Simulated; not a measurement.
Consider Ag.

```cif
data_structure
_symmetry_space_group_name_H-M 'P 1'
_symmetry_Int_Tables_number 1
_cell_length_a 2.8671
_cell_length_b 2.8671
_cell_length_c 4.6907
_cell_angle_alpha 90.000
_cell_angle_beta 90.000
_cell_angle_gamma 120.000
_cell_volume 33.39
loop_
_atom_site_label
_atom_site_type_symbol
_atom_site_fract_x
_atom_site_fract_y
_atom_site_fract_z
_atom_site_occupancy
Ag1 Ag 0.33333 0.66667 0.25000 1
Ag2 Ag 0.66667 0.33333 0.75000 1
```

Space group P6₃/mmc.

The calculation used DFT PBEsol, scalar-relativistic, plane waves, PAW.

Question: Predict the valence pseudo-density and electron localisation function between the atoms.

Answer: Ag–Ag (2.87 Å): ρ is about 0.22 e/Å³ halfway; the ELF is about 0.15 at the midpoint: no shared electron pair shows on this line.

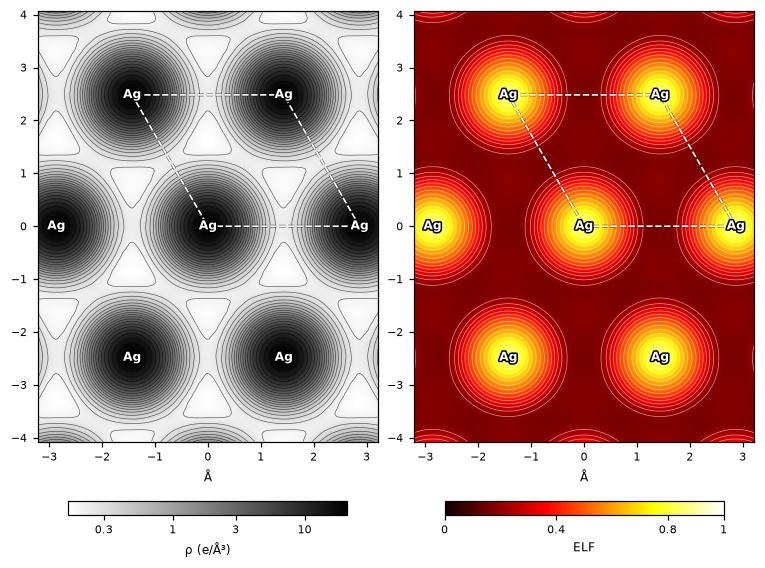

Computed valence pseudo-density and electron localisation function on the (001) plane of the conventional cell, in this order. 

In a PAW calculation such maps are meaningful between the atoms, not at the nuclei.

Run time: a run of the PBEsol cell relaxation behind this (2 atoms in its input) took 25 s on one thread of Intel Xeon 6975P-C (Granite Rapids), with a peak memory of 0.47 GiB. The host was shared, and the program was a development build.
